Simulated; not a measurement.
Input of the run:

```yaml
crystal:
  lattice:
    - [3.735328, 0.0, 0.0]
    - [0.0, 3.735328, 0.0]
    - [0.0, 0.0, 3.735328]
  atoms:
    - { symbol: Gd, position: [0.0, 0.0, 0.0], spin: 7.0 }
    - { symbol: Al, position: [0.5, 0.5, 0.5] }
    - { symbol: O, position: [0.5, 0.5, 0.0] }
    - { symbol: O, position: [0.5, 0.0, 0.5] }
    - { symbol: O, position: [0.0, 0.5, 0.5] }
hamiltonian:
  xc: pbesol
  pseudopotentials: { kind: paw }
magnetization:
  spin_polarized: true
kpoints:
  mp_grid: { grid: [7, 7, 7] }
  band_path:
    path:
      - [[0.0, 0.0, 0.0], [0.0, 0.5, 0.0], [0.5, 0.5, 0.0], [0.0, 0.0, 0.0], [0.5, 0.5, 0.5], [0.0, 0.5, 0.0]]
      - [[0.5, 0.5, 0.0], [0.5, 0.5, 0.5]]
    npoints: 14
scf:
  occupations: { method: fermi_dirac, width: 0.05 }
  n_extra_bands: 12
output:
  forces: true
  stress: true
  eigenvalues: true
  fatbands: true
```

System: cubic perovskite-type GdAlO$_{3}$, space group Pm-3m (No. 221), 5 atoms in the cell.

Method: PBEsol, built-in PAW, collinear spin, ferromagnetic start, no spin-orbit coupling, 7×7×7 k mesh, 420 eV cutoff.

What does the calculation give for the electronic structure? The path is Γ–X–M–Γ–R–X|M–R.

The material is gapped. The gap along this path is 1.84 eV and indirect, from the valence-band top at R to the conduction-band bottom at X; the smallest direct gap within one spin is 2.16 eV, at M. The top filled level has spin up and the bottom empty one spin down. The two spin channels differ: the cell has a net moment of 7.0 μB, with spin up in the majority.

The run ends ferromagnetic, with 7.00 μB a cell. A cell with one magnetic atom can't hold antiferromagnetic order, which such compounds often take. Spin-orbit coupling is left out, which matters for Gd. The PAW data sets were made with another functional. Semilocal functionals put the empty 4f levels of Gd too low. LDA, GGA and most meta-GGA functionals understate gaps. The cell is at −6 GPa in this functional. The cell comes from a database of computed structures, and whether it is the stable form of this composition wasn't checked.

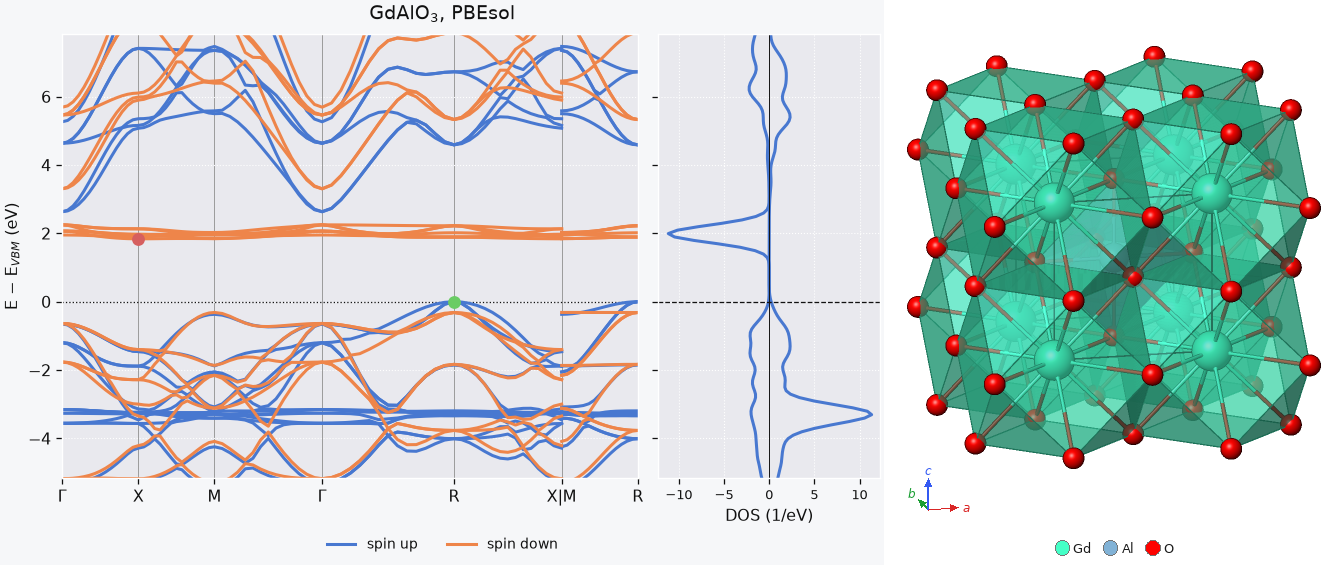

Band structure and density of states, beside the structure. Energies are counted from the top of the valence band. Spin-down states are drawn negative. The DOS curve is built from the levels of the k mesh with Gaussians 0.55 eV wide, which also blur the band edges; ripples of that width can come from the mesh.

Cost: a run of the PBEsol band structure behind this (5 atoms in its input) took 19 s on one thread of Intel Xeon at 2.3 GHz, with a peak memory of 0.44 GiB. The command was `dft run input.yaml --threads 1 --pin off --max-ram 3584MiB --backend cpu --events-out ev --progress --plain --runs-dir out`. The host was shared, so the time is rough. The program was a development build.
